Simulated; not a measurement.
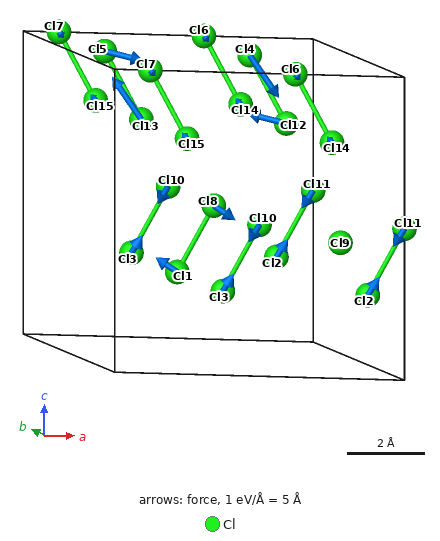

Starting geometry of a defect cell of composition Cl (started half-way along a vacancy jump, in the symmetry of that start) with the computed forces as blue arrows. Style: ball-and-stick. Shown: the cell of the calculation (origin shifted), slightly off an axis.

The calculation used DFT PBEsol, scalar-relativistic, plane waves, PAW. Set-up: plane-wave cutoff 420 eV; k-point mesh 4 × 4 × 4; occupations gaussian; smearing width 0.05 eV; no spin polarisation; atoms relaxed in a fixed cell; force threshold 0.02 eV/Å; at most 60 steps.

### Is this structure relaxed? If not, where do the atoms go?

It isn't relaxed: the largest force vector, on Cl atoms, is 0.27 eV/Å. The final displacements follow the starting forces only in part (cosine between the two patterns 0.34). After 16 geometry steps the energy has fallen by 0.698 eV per cell of the calculation. Largest force component: 0.22 eV/Å at the start, 0.016 eV/Å at the end. The largest moves, 1.00 Å, are those of Cl1 and Cl8. Cl8 goes along [2 0 −3]. The cell stays as it was. Near-neighbour distances that change, for instance: Cl5–Cl9 3.436 → 2.524 Å, Cl4–Cl12 2.033 → 2.046 Å, Cl1–Cl8 2.033 → 2.029 Å. The run took 4.3 min on 4 threads of Arm Neoverse V2, with other jobs on the host, peak memory 1.3 GiB.

Limits of the set-up: the cell has an odd number of electrons but was run without spin polarisation; the periodic images lie only 7.8 Å apart, so the values are limited by the cell's size.
